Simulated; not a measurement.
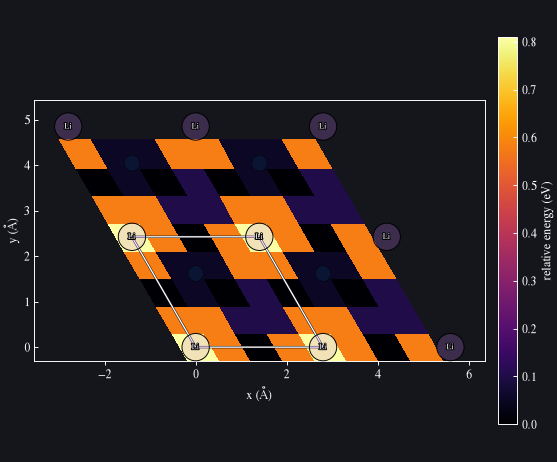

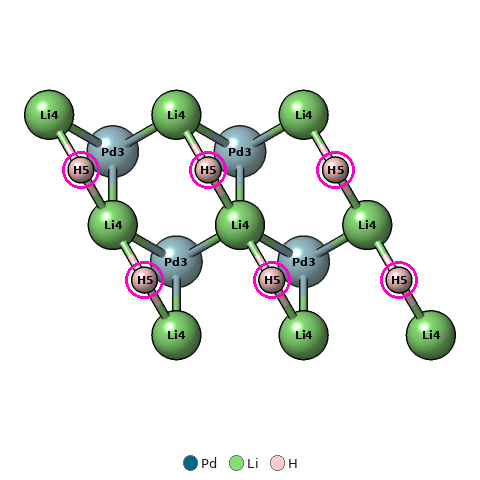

Energy landscape of H on a LiPd(001) slab cut from the P-6m2 phase (4 atoms of substrate and one adsorbate in a 1 × 1 cell). One H atom a 1 × 1 cell is placed over a mesh of places on the rigid (0 0 1) surface, and only its height is relaxed. Places are given modulo a cell vector. The map is drawn in real space over the plane of the surface. Grid: 4 × 4 points. All energies are given in eV relative to the lowest grid point. This mesh misses the points at thirds of the hexagonal cell. With one adsorbate in each 1 × 1 cell, its nearest image is 2.8 Å away, so neighbouring adsorbates interact. Method: DFT PBE, scalar-relativistic, plane waves, PAW.

The picture shows one coloured cell a grid point, labelled circles for the atoms of the top layer and small ones for the second layer, the outline of one cell of the 2 × 2 shown. The second picture is the structure at the lowest point; rings mark the moved atoms.

Q: Where are the lowest and the highest points?

A: The lowest grid point is at a bridge site between two Li atoms, (0/4, 2/4) of the cell vectors. The same energy is found at a bridge site between two Li atoms, (2/4, 0/4) of the cell vectors; a bridge site between two Li atoms, (2/4, 2/4) of the cell vectors. The highest grid point, the top site over a surface Li atom, (0/4, 0/4) of the cell vectors, lies 0.810 eV above the lowest. At the lowest point the adsorbate has 2 Li at 1.62 Å as nearest neighbours, at the highest 1 Li at 1.72 Å. Its relaxed height above the top atom is 0.81 Å at the lowest and 1.72 Å at the highest point.

The values on the grid:

```tsv
place along a₂ ↓, place along a₁ →	0/4	1/4	2/4	3/4
3/4	0.581	0.053	0.053	0.581
2/4	0.000	0.053	0.000	0.101
1/4	0.581	0.581	0.101	0.101
0/4	0.810	0.581	0.000	0.581
```
